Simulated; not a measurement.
AlN

```
Al N
1.0
     4.11693    0.00000    0.00000
     0.00000    4.11693    0.00000
     0.00000    0.00000    4.11693
Al N
4 4
Direct
  0.50000 0.00000 0.00000
  0.00000 0.50000 0.00000
  0.00000 0.00000 0.50000
  0.50000 0.50000 0.50000
  0.00000 0.00000 0.00000
  0.50000 0.50000 0.00000
  0.50000 0.00000 0.50000
  0.00000 0.50000 0.50000
```

Space group Fm-3m; a structure from a database of computed crystals, not necessarily the ambient phase; changed on purpose from its base cell (volume × 1.06); computed pressure about −14 GPa in this cell.

Computed with an electronic-structure code, DFT r2SCAN, scalar-relativistic, plane waves, PAW.

In a PAW calculation such maps are meaningful between the atoms, not at the nuclei.

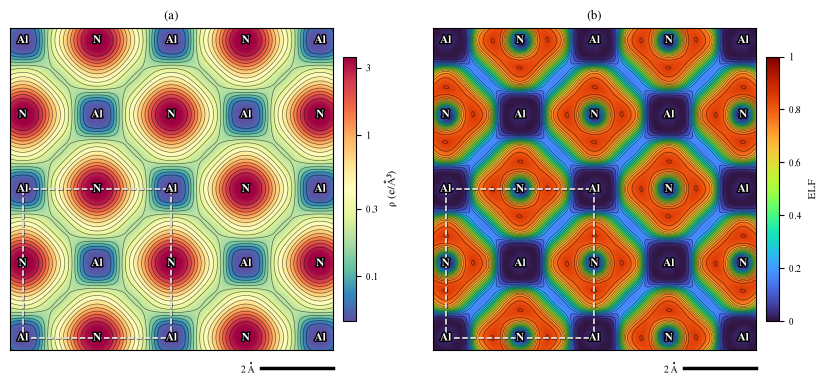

Figure 1. (a) valence charge density (pseudo); (b) electron localisation function on the (010) plane of the conventional cell.

Q: Interpret the plot.

A: Atoms in the plane: Al and N.
Al–N (2.06 Å): ρ at the midpoint is about 0.5 e/Å³; the ELF peaks at about 0.85 in the valence shell of N, 0.8 Å from its nucleus, and is about 0.80 at the midpoint.
Between the atoms the lowest density in this plane is 0.19 e/Å³.

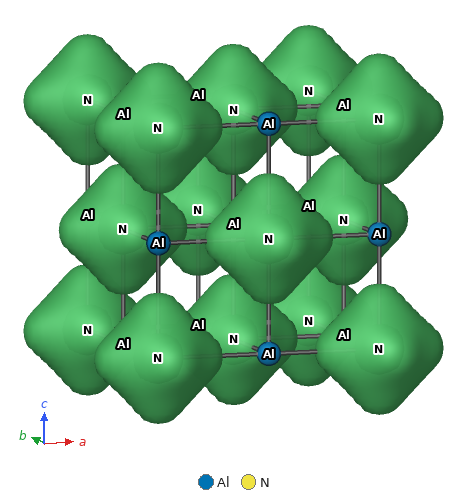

Figure 2. Isosurface of the electron localisation function at 0.7 (green), seen slightly off an axis. Core shells and regions of very low density are left out. Sticks mark near contacts.

Q: What do the ELF domains correspond to?

A: At this value the surface marks out four regions on N in which the atom's valence shell and bonds are merged, counted in one cell of 8 atoms. Regions shared between cells count once.

Q: Does the calculation make it a metal, or give it a gap?

A: It is gapped, with a Kohn–Sham gap of 4.9 eV at the computed k-points (the band edges may lie off the mesh, which would make the gap smaller).

The r2SCAN single point behind this (2 atoms in its input) took 4.4 s of wall time on one thread of AMD EPYC (Zen 3), with a peak memory of 0.35 GiB. Command: `dft run input.yaml --threads 1 --pin off --max-ram 2560MiB --backend cpu --events-out ev --progress --plain --runs-dir out`. The host was shared, so the time is rough. The program was a development build.
